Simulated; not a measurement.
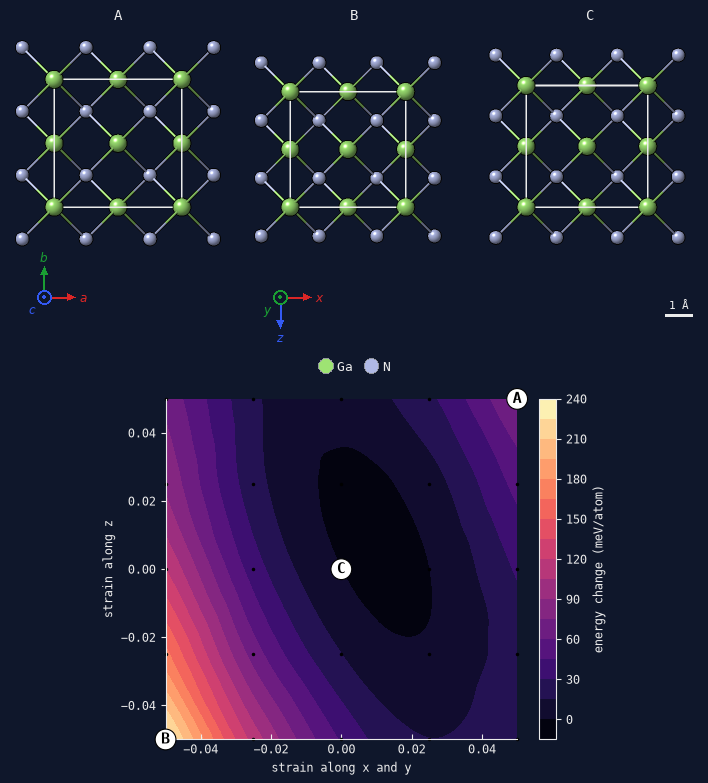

Solid GaN (F-43m): the cell is strained equally along x and y and separately along z, with the atoms kept at their fractional coordinates. x, y and z are the Cartesian axes of the input. The map is interpolated between the computed points (dots). The lettered frames are marked on it. The picture is a ball-and-stick view of the conventional cell (4 times the calculation's cell), seen along the c axis. Lengths and directions refer to the drawn axes.

These are results of DFT PBE, scalar-relativistic, plane waves, PAW, not measurements. Settings: plane-wave cutoff 420 eV; k-point mesh 10 × 10 × 10; occupations gaussian; smearing width 0.05 eV; no spin polarisation. Energies (free energies at the smearing named) are counted from the cell as listed in its source, which wasn't relaxed.

### What does the map show?

In pairs of (strain along x and y; strain along z): the lowest computed point lies at (0.000, 0.025) (−3.0 meV/atom), the highest at (−0.050, −0.050) (235.5 meV/atom). The valley is tilted: raising the in-plane strain is made harder by raising the strain along z. Over the ranges scanned the energy rises more along the first axis, the in-plane strain. The pressure runs from −15.7 GPa at (0.050, 0.050) to 46.4 GPa at (−0.050, −0.050). The frames lie at A (0.050, 0.050): 76.0 meV/atom, B (−0.050, −0.050): 235.5 meV/atom, C (0.000, 0.000): 0.0 meV/atom.

Run times: 25 of the runs behind this (PBE single point; inputs of 2 atoms) needed 1.1 to 3.8 s of wall time each (median 2.9 s), on one thread of Arm Neoverse V1 or Intel Xeon 6975P-C (Granite Rapids). Launch command: `dft run input.yaml --threads 1 --pin off --max-ram 2560MiB --backend cpu --events-out ev --progress --plain --runs-dir out`. The hosts were shared, and the program was a development build.
